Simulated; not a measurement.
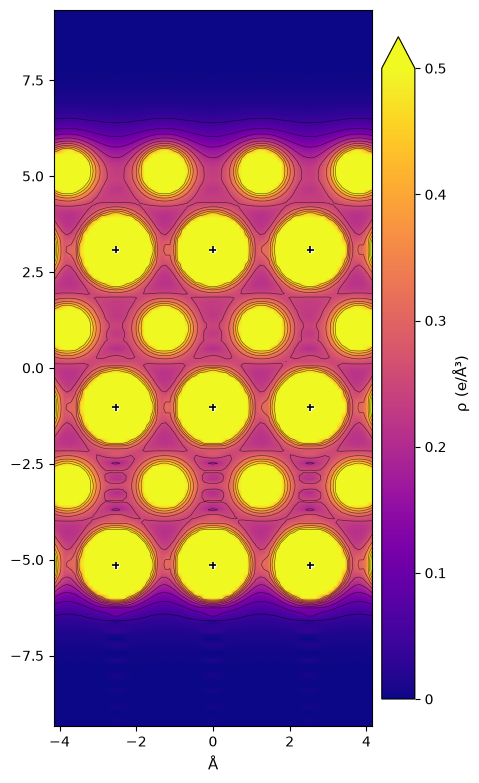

The valence charge density (pseudo) on a plane through atoms (crosses mark nuclei in the plane).

Computed with an electronic-structure code, Kohn-Sham DFT of a periodic cell, PBE, built-in PAW.

Candidates:
A. YNi$_{2}$B$_{2}$C, a = 3.55 Å, b = 3.55 Å, c = 10.37 Å, α = 90.00°, β = 90.00°, γ = 90.00°. Space group I4/mmm; a cell that goes back to a database of computed crystals (as listed there, or changed since), not necessarily the ambient phase; the program warned that a starting moment wasn't kept; spin-polarised, but the moments vanished.
B. Cu (slab), a = 2.53 Å, b = 2.53 Å, c = 25.28 Å, α = 90.00°, β = 90.00°, γ = 120.00°. 
C. YZn, a = 3.50 Å, b = 3.50 Å, c = 3.50 Å, α = 90.00°, β = 90.00°, γ = 90.00°. Space group Pm-3m; computed pressure about 5 GPa in this cell.

> Which candidate gave the map?

Candidate B: Cu on the (100) plane of the calculation cell, a cut from vacuum to vacuum, which holds Cu. Cu–Cu (2.53 Å): ρ at the midpoint is about 0.31 e/Å³, with its minimum of 0.28 e/Å³ about 1.1 Å from Cu.

Wall time of the runs: PBE cell relaxation (2 atoms), 4.6 s on 2 threads of Arm Neoverse V1; PBE single point (2 runs, 6 atoms), 6.1 to 29 s each on 2 to 4 threads of Arm Neoverse V2. The times give a sense of scale, and aren't a controlled comparison. The hosts were shared, so the times are rough. The program was a development build.
